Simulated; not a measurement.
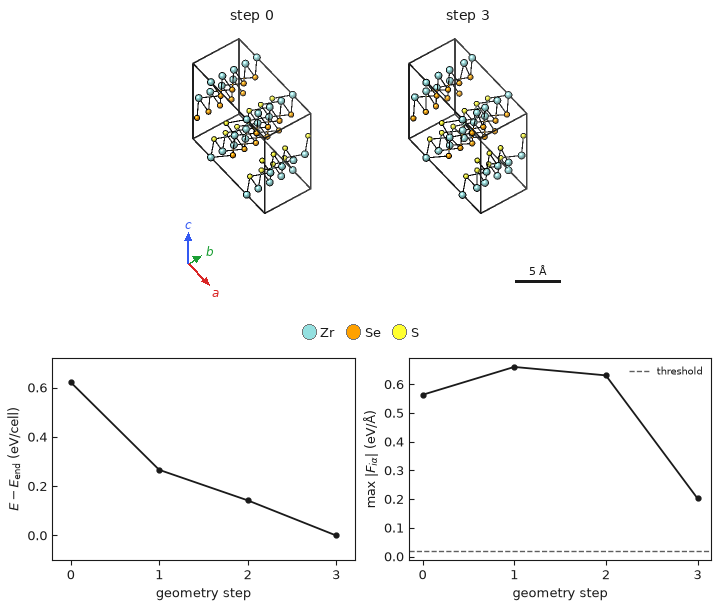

First and last geometry of a relaxation of a defect cell of composition Zr8Se8S7, with the history of the run. The picture is a ball-and-stick view of the conventional cell (2 times the calculation's cell) (origin shifted), seen slightly off an axis. Lengths and directions refer to the drawn axes.

Case: S vacancy, atoms relaxed.

These are results of an electronic-structure code, DFT PBE+D3(BJ), scalar-relativistic, plane waves, PAW, not measurements.

Input file:
```yaml
crystal:
  lattice:
    - [0.0, 6.3837277228, -5.8875989538]
    - [0.0, -6.3837277228, -5.8875989538]
    - [-7.3712938384, 0.0, 5.8875989538]
  atoms:
    - { symbol: Zr, position: [0.0765372296, 0.409870563, 0.5] }
    - { symbol: Zr, position: [0.3265372296, 0.659870563, 0.0] }
    - { symbol: Zr, position: [0.7015372296, 0.534870563, 0.25] }
    - { symbol: Zr, position: [0.2015372296, 0.034870563, 0.25] }
    - { symbol: Zr, position: [0.5765372296, 0.909870563, 0.5] }
    - { symbol: Zr, position: [0.4515372296, 0.284870563, 0.75] }
    - { symbol: Zr, position: [0.9515372296, 0.784870563, 0.75] }
    - { symbol: Zr, position: [0.8265372296, 0.159870563, 0.0] }
    - { symbol: Se, position: [0.9247488306, 0.0914154973, 0.75] }
    - { symbol: Se, position: [0.1747488306, 0.3414154973, 0.25] }
    - { symbol: Se, position: [0.5497488306, 0.2164154973, 0.5] }
    - { symbol: Se, position: [0.0497488306, 0.7164154973, 0.5] }
    - { symbol: Se, position: [0.4247488306, 0.5914154973, 0.75] }
    - { symbol: Se, position: [0.2997488306, 0.9664154973, 0.0] }
    - { symbol: Se, position: [0.7997488306, 0.4664154973, 0.0] }
    - { symbol: Se, position: [0.6747488306, 0.8414154973, 0.25] }
    - { symbol: S, position: [0.2487139348, 0.7487139348, 0.25] }
    - { symbol: S, position: [0.6237139348, 0.6237139348, 0.5] }
    - { symbol: S, position: [0.1237139348, 0.1237139348, 0.5] }
    - { symbol: S, position: [0.4987139348, 0.9987139348, 0.75] }
    - { symbol: S, position: [0.3737139348, 0.3737139348, 0.0] }
    - { symbol: S, position: [0.8737139348, 0.8737139348, 0.0] }
    - { symbol: S, position: [0.7487139348, 0.2487139348, 0.25] }
basis:
  ecutwfc: 420
kpoints:
  mp_grid: { grid: [4, 4, 4] }
hamiltonian:
  xc: pbe
  dispersion: d3bj
scf:
  occupations: { method: gaussian, width: 0.05 }
output:
  forces: true
  stress: true
  eigenvalues: true
  write_density: true
  write_potential: true
  elf: true
  volumetric_format: npy
relax:
  adjacent_minimum: "off"
  f_tol: 0.02
  max_steps: 50
```

Command:
```bash
dft run input.yaml --threads 4 --pin off --max-ram 9216MiB --backend cpu --events-out ev --progress --plain --runs-dir out
```

> Did the run converge, and what did it change?

The run was cut off at its time limit before it had confirmed the relaxation, so the last structure need not be the relaxed one. Over 3 geometry steps the energy falls by 0.622 eV per cell of the calculation. Largest force component: 0.56 eV/Å at the start, 0.2 eV/Å at the end. The largest move is that of Zr7, 0.34 Å roughly along [1 0 1]. Largest moves by element: Zr 0.34 Å, Se 0.15 Å, S 0.12 Å. The cell doesn't change. Some distances before and after: Zr5–Zr7 3.686 → 3.478 Å, Zr1–Se10 2.691 → 2.484 Å, Zr1–Zr8 3.686 → 3.500 Å, Zr7–Se9 2.691 → 2.511 Å. Among the angles between lasting bonds that change: Zr1–Se12–Zr7 86.4° → 102.9°, Se13–Zr2–S17 175.7° → 166.2°, Se9–Zr7–S18 90.4° → 99.5°.

Run time: the PBE+D3(BJ) relaxation behind this (23 atoms in its input) was stopped at its time limit after 7.3 min of wall time on 4 threads of Arm Neoverse V1, with a peak memory of 2.9 GiB. The host was shared with other jobs. The program was a development build.
